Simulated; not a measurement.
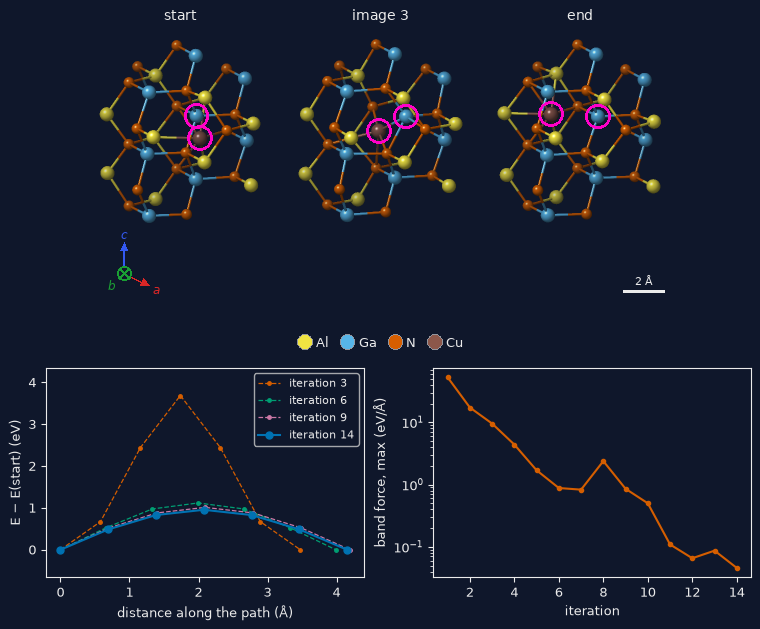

A nudged-elastic-band calculation for a defect cell of composition Al₄Ga₄CuN₈ (cell charge +1) (17 atoms in the cell). Images are numbered from 0 (start) to 6 (end). The plot follows the band through its iterations. Style: ball-and-stick. Shown: the atoms within 4.6 Å of the middle of the path, along the b axis. The atoms that move most are ringed. Bonds to atoms that aren't drawn are left out.

Method: DFT PBE, scalar-relativistic, plane waves, PAW. Settings: plane-wave cutoff 420 eV; k-point mesh 2 × 2 × 2; Gaussian smearing 0.02 eV; 5 movable images; climbing image.

Did the band converge, and can the barrier be trusted?

The result isn't final. The band hadn't converged when the run stopped after 14 iterations. The largest component of the band force went from 53 to 0.046 eV/Å. The barrier read from it is provisional, though the highest image hardly moved in the last two iterations. The first iteration put the highest image at 23.34 eV. The two ends have the same energy, and the highest point, image 3, lies 0.95 eV above the start.

Limits of the set-up: the periodic images lie only 6.0 Å apart, so the values are limited by the cell's size; the cell is charged, on a uniform background, and energies carry no finite-size correction.

Cost: 3.6 min on 4 threads of Arm Neoverse V1, on a shared host, peak memory 1.1 GiB.
